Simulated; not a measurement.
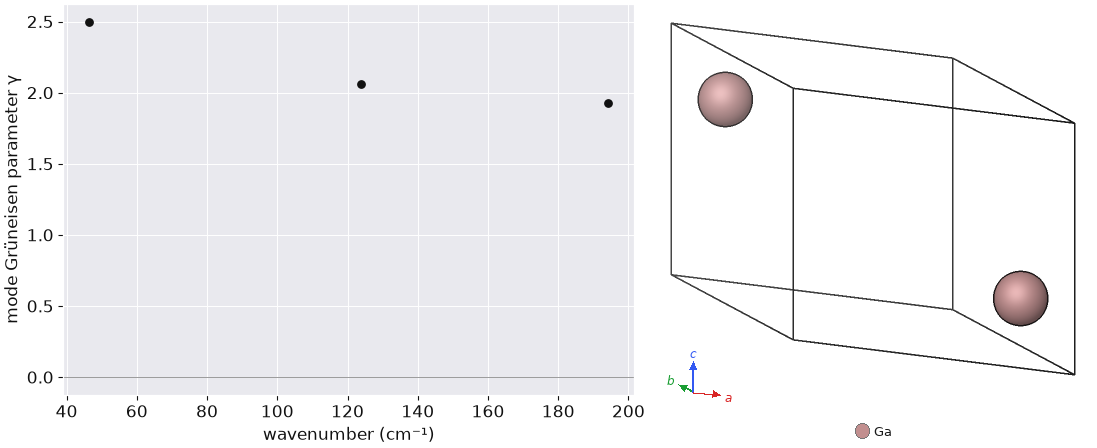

Plotted: mode Grüneisen parameters against frequency for Ga, space group Cmcm (No. 63). The cell is drawn beside the plot.

The given structure:
```xyz
2
Lattice="1.3502 -3.9070 0.0000 1.3502 3.9070 0.0000 0.0000 0.0000 3.2870" Properties=species:S:1:pos:R:3 pbc="T T T"
Ga    1.3502   -2.8627    0.8217
Ga    1.3502    2.8627    2.4652
```

Calculation: mode Grüneisen parameters, minus d ln(frequency) over d ln(volume), from cells at 0.98 and 1.02 times the rest volume with shape and atoms relaxed, modes matched by rank; plane waves with PAW datasets, Γ-centred k mesh. Level: LDA, no spin polarisation.

- wave cutoff: 420 eV
- k mesh: 16×16×14
- occupations: Fermi–Dirac
- smearing width: 0.15 eV
- phonon method: linear response
- q mesh: 1×1×1

What range do the mode Grüneisen parameters cover, and does any mode soften under pressure?

Answer. They run from 1.93 to 2.50; none is negative, so every mode shown stiffens under compression.

Note: metal sensitive to the k mesh.

Wall time of the runs: LDA fixed-volume relaxation (2 runs, 2 atoms), 81 to 87 s each; LDA cell relaxation (2 atoms), 89 s; LDA phonon run (3 runs), 2.6 to 2.7 min each. They ran on one thread of Arm Neoverse V1. Each time covers all that its run computed. The hosts were shared, so the times are rough. The program was a development build.
